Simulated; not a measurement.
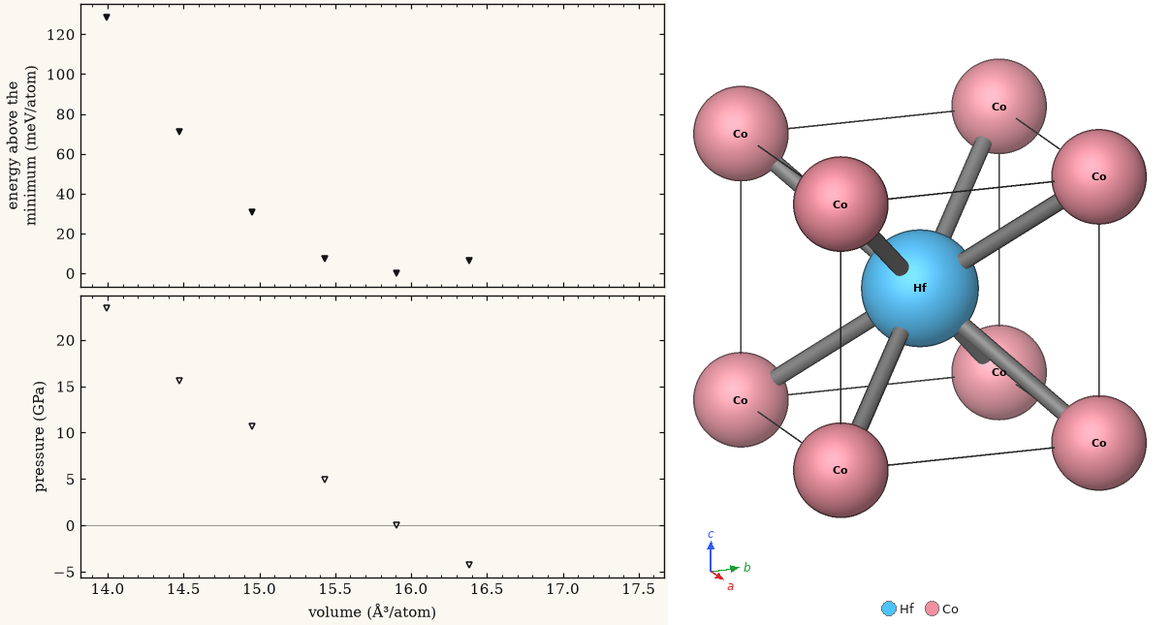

The picture above shows the energy above the minimum and pressure against volume for HfCo, space group Pm-3m (No. 221). The conventional cell is drawn beside the plot.

Cell as given: a = 3.168 Å, b = 3.168 Å, c = 3.168 Å, α = 90.00°, β = 90.00°, γ = 90.00°; 2 atoms.

Computed with an electronic-structure code: third-order Birch-Murnaghan fit to density functional energies at scaled volumes of the given relaxed cell, shape and atoms relaxed at each volume (as far as symmetry leaves them free); energies count from the fitted minimum; plane waves with PAW datasets, Γ-centred k mesh. Level: PBE, collinear spin. The state reached is ferromagnetic.

```json
{"setting": "wave cutoff", "value": "420 eV"}
{"setting": "k mesh", "value": "14×14×14"}
{"setting": "occupations", "value": "Gaussian"}
{"setting": "smearing width", "value": "0.1 eV"}
```

The points at volume 16.859 Å³/atom and 17.495 Å³/atom are left out of the plot. What values does the calculation give there?

| volume (Å³/atom) | energy above the minimum (meV/atom) | pressure (GPa) |
| --- | --- | --- |
| 16.859 | 24.2 | −7.91 |
| 17.495 | 64.0 | −12.00 |

Wall times with 2 atoms in the input, where recorded: PBE single point (7 runs), 17 to 23 s each; PBE cell relaxation, 62 s. They ran on one thread of Intel Xeon Platinum 8259CL (Skylake/Cascade Lake). Each time covers all that its run computed. The hosts were shared, so the times are rough. The program was a development build.
